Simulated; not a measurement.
Start from this file.

Space group Fd-3m:1 (No. 227). a = 7.083 Å, b = 7.083 Å, c = 7.083 Å, α = 90.00°, β = 90.00°, γ = 90.00°
```csv
atom,site,symmetry,x,y,z
Lu,8a,-43m,0.0000,0.0000,0.0000
Ni,16d,.-3m,0.1250,0.1250,0.6250
```

### Give a crystallographic description of this input.

The material is LuNi2. Symmetry: Fd-3m (No. 227), face-centred cubic lattice. Type of structure: cubic Laves phase (C15, MgCu₂ type). Cell content: 8 Lu, 16 Ni, that is 8 formula units. The neighbours of Lu are twelve Ni and four Lu (2.94 Å to Ni, 3.07 Å to Lu). About every Ni there are six Lu and six Ni (2.94 Å to Lu, 2.50 Å to Ni). The bonds build a three-dimensional framework.

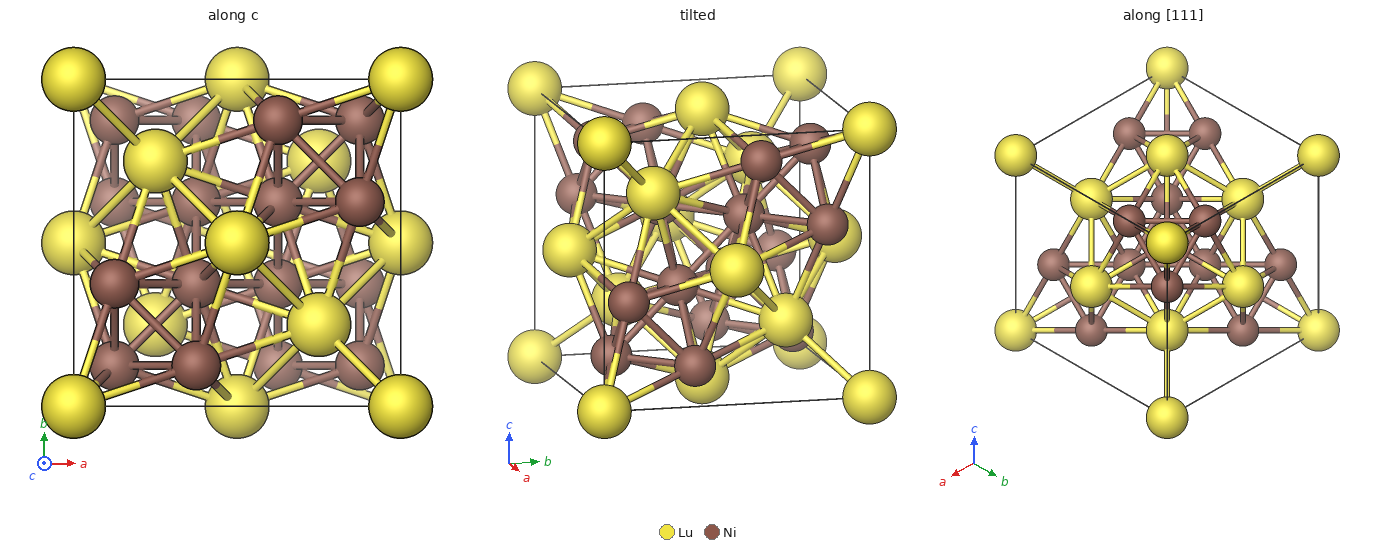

This ball-and-stick model is shown along the c axis, slightly off an axis and along [111]. The conventional unit cell is drawn as a box. Colours: lutetium yellow, nickel brown.

It derives from a structure as deposited in the Crystallography Open Database. Earlier steps of the study may have refined or changed the cell and positions. It was the input of a calculation with the program.

Run time: the run behind this (6 atoms in its input) needed 16 s (wall time) on 2 threads (processor not recorded). The program was a development build.
